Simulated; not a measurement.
Scan of the k-point mesh.
- system: Na₃N (Pm-3m, 4 atoms in the cell)
- method: unnamed code, DFT r2SCAN, scalar-relativistic, plane waves, PAW; cutoff 500 eV, Gaussian smearing of 0.1 eV
ΔE is the free energy less its value at the densest setting, 14×14×14.
Dashed lines or grey bands mark the tolerance: 1 meV/atom and 0.1 GPa.
On logarithmic panels, open markers lie below the reference value and filled ones above.
Values: 1×1×1, 2×2×2, 4×4×4, 6×6×6, 8×8×8, 10×10×10, 12×12×12 and 14×14×14.

**How do the results converge (to 1 meV/atom and 0.1 GPa)?**

The free energy is within 1 meV/atom of the densest setting's value from 6×6×6 on. It is off by 430 meV/atom at 1×1×1, 55 meV/atom at 2×2×2 and 1.6 meV/atom at 4×4×4. The pressure is within 0.1 GPa of the densest setting's value from 4×4×4 on. It is 2.3 GPa at 1×1×1, 0.0 GPa at 2×2×2 and −0.2 GPa at 14×14×14. The system is metallic at this level.

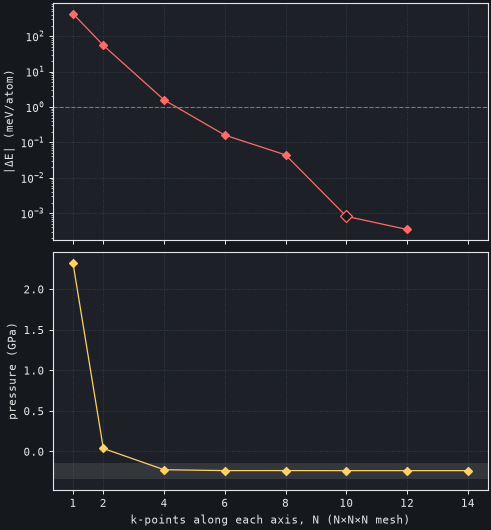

Run times: 8 timed runs behind this (r2SCAN single point; inputs of 4 atoms) needed 0.94 to 6.3 s of wall time each (median 2 s), on 2 threads (processor not recorded). The program was a development build.
